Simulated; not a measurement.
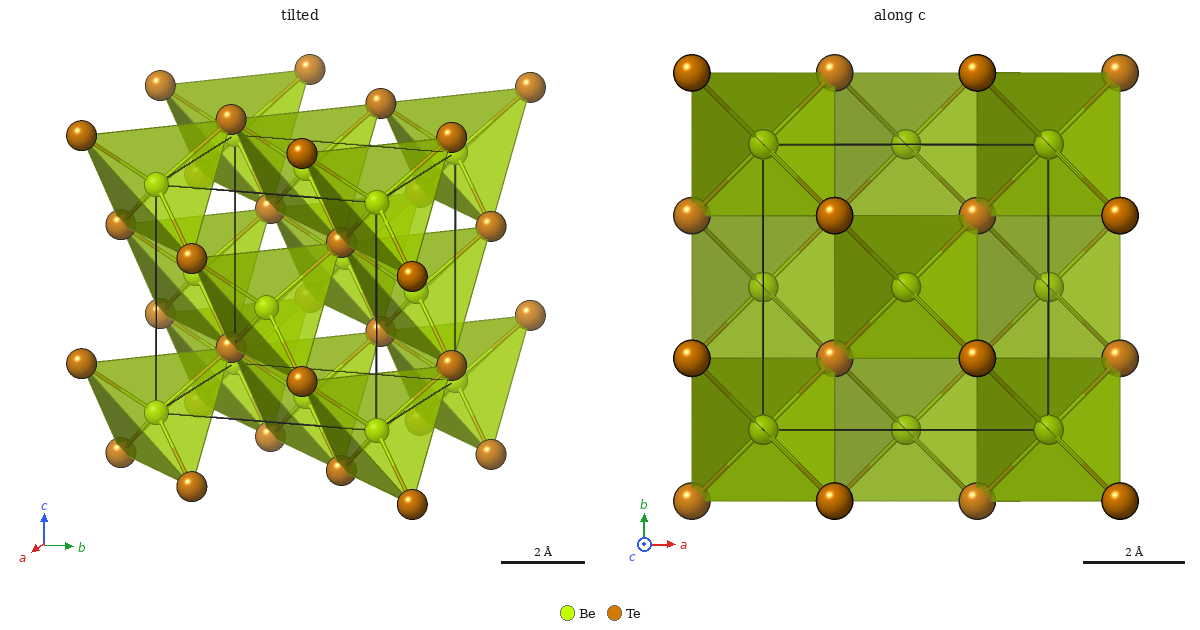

The crystal in a polyhedral representation, seen slightly off an axis and along the c axis. Thin lines show the conventional unit cell, with boundary atoms drawn in all their periodic places. Some neighbours outside the box are added.

BeTe, zinc blende (sphalerite type), space group F-43m (No. 216), a = 5.657 Å, b = 5.657 Å, c = 5.657 Å, α = 90.00°, β = 90.00°, γ = 90.00°. It goes back to a structure as deposited in the Crystallography Open Database. Earlier steps of the study may have refined or changed the cell and positions. The program was used for an electronic-structure calculation on it.

This one geometry was computed with an electronic-structure code (DFT, plane waves, PAW) at six levels of theory: dielectric-dependent PBE0 (fraction 1/eps_inf of PBE), HSE06, PBE0, Hartree-Fock, r2SCAN0 and LDA. It was relaxed beforehand with r2SCAN.

**Which level gives the highest pressure at this volume, and what does that say about its equilibrium volume?**

Highest: Hartree-Fock (3.9 GPa), which points to the largest equilibrium volume. Lowest, with the smallest volume: LDA (-3.1 GPa). Levels within 0.5 GPa of each other can't be told apart.

**How does the band gap change with the level of theory?**

LDA: a gap of 1.92 eV, indirect; HSE06: a gap of 2.69 eV, indirect; dielectric-dependent PBE0 (fraction 1/eps_inf of PBE): a gap of 2.73 eV, indirect; PBE0: a gap of 3.35 eV, indirect; r2SCAN0: a gap of 3.55 eV, indirect; Hartree-Fock: a gap of 7.98 eV, indirect.

**Collect the results in a table.**

| level | cutoff (eV) | k-mesh of the run's cell | gap (eV) | pressure (GPa) |
| --- | --- | --- | --- | --- |
| dielectric-dependent PBE0 (fraction 1/eps_inf of PBE) | 420 | 6×6×6 | 2.73 | -0.4 |
| HSE06 | 420 | 6×6×6 | 2.69 | -0.8 |
| PBE0 | 420 | 6×6×6 | 3.35 | -0.8 |
| Hartree-Fock | 420 | 6×6×6 | 7.98 | 3.9 |
| r2SCAN0 | 500 | 6×6×6 | 3.55 | -0.8 |
| LDA | 420 | 8×8×8 | 1.92 | -3.1 |

Gaps are taken on the k-mesh, the band path or extra points of each run.

Time and hardware: 6 timed runs behind this (inputs of 2 atoms) took 1 to 51 s of wall time each (median 42 s), on 2 threads (processor not recorded). For example: LDA single point, 1 s; HSE06 single point, 40 s; PBE0 single point, 42 s; r2SCAN0 single point, 51 s. Launch command: `dft run input.yaml --threads 2 --pin off --max-ram 2211MiB --backend cpu --events-out ev --progress --plain --runs-dir out`. Each time covers all that its run computed. The program was a development build.
